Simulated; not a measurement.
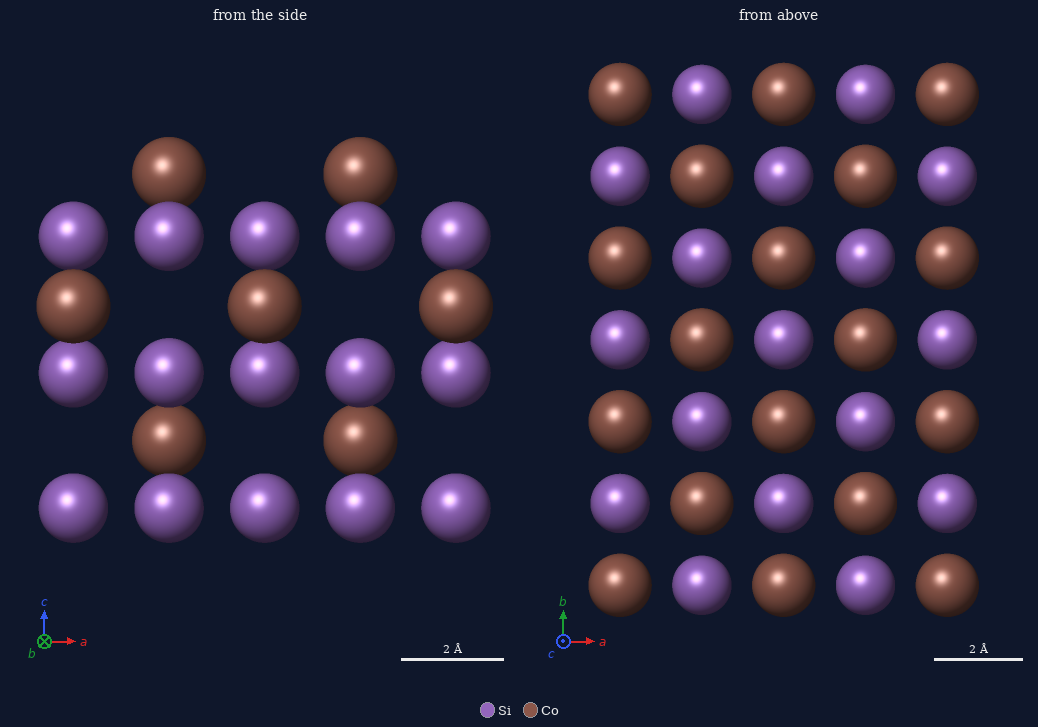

A spheres-only picture of a periodic slab, seen from the side and from above. The surface normal points up in side views; the vacuum is left out. 2×3 cells are drawn in the plane, with atoms at the edges repeated.

The cell holds 3 Co, 6 Si. The slab was cut from bulk CoSi2 (Fm-3m).

Are the two faces alike, and what ends them?

Answer. The top face ends in Co, the bottom face in Si. The faces differ, so the slab can carry a dipole.

How far does the slab extend along the normal?

Answer. About 7 Å from the lowest to the highest atom.

What layers make up the slab, from top to bottom?

Answer. Six planes: Co / Si / Co / Si / Co / Si.

Name the surface by its Miller indices.

Answer. (1 0 0).

The calculation used DFT PBEsol, scalar-relativistic, plane waves, PAW, with a 420 eV plane-wave basis, k-mesh 8×8×1, Gaussian smearing of 0.1 eV, no spin polarisation (a spin-restricted run, not always the ground state).

Give the work function of each face.

Answer. 4.11 eV at the top and 4.83 eV at the bottom.

The cell started as a structure based on an entry of the Crystallography Open Database, from which, or from its relaxed cell, a slab was cut. The atoms were relaxed in a fixed cell with DFT PBEsol, scalar-relativistic, plane waves, PAW, but for five held in place.

A run of the PBEsol relaxation behind this (9 atoms in its input) needed 33 s on 2 threads of Intel Xeon 6975P-C (Granite Rapids), with a peak memory of 0.7 GiB. Launch command: `dft run input.yaml --threads 2 --pin off --max-ram 5120MiB --backend cpu --events-out ev --progress --plain --runs-dir out`. The host was shared, so the time is rough. The program was a development build.
